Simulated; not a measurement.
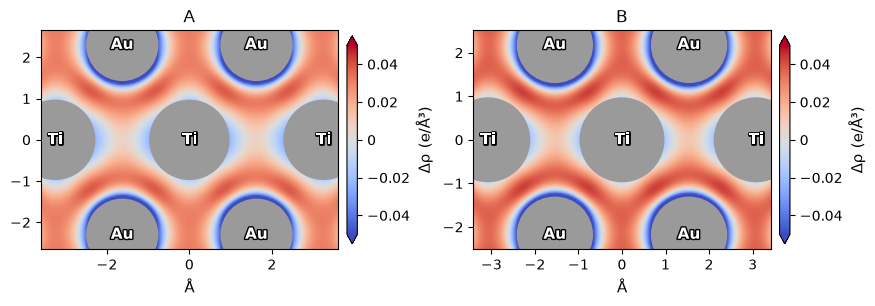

TiAu: deformation density on the (011̄) plane of the conventional cell at two volumes, with the same fractional coordinates and one colour scale. Grey discs cover the cores.

Space group Pm-3m.

Theory: DFT PBE, scalar-relativistic, plane waves, PAW.

**How do the two volumes compare, and how does the bonding charge respond?**

A is the larger cell: B has 85 % of the volume of A.
- From A to B, Au–Ti goes from 2.82 to 2.67 Å, and Δρ at its midpoint from +0.038 to +0.043 e/Å³.
- From A to B, Au–Au goes from 3.25 to 3.08 Å, and Δρ at its midpoint from +0.03 to +0.04 e/Å³.
- The pressure is 1 GPa in A and 36 GPa in B.
- The rearranged charge is 0.25 e an atom in A and 0.26 e in B.

Run times: 7.5 s (base cell) and 8.3 s (scaled cell), on 1 thread of Intel(R) Xeon(R) 6975P-C (Granite Rapids), on a shared host.
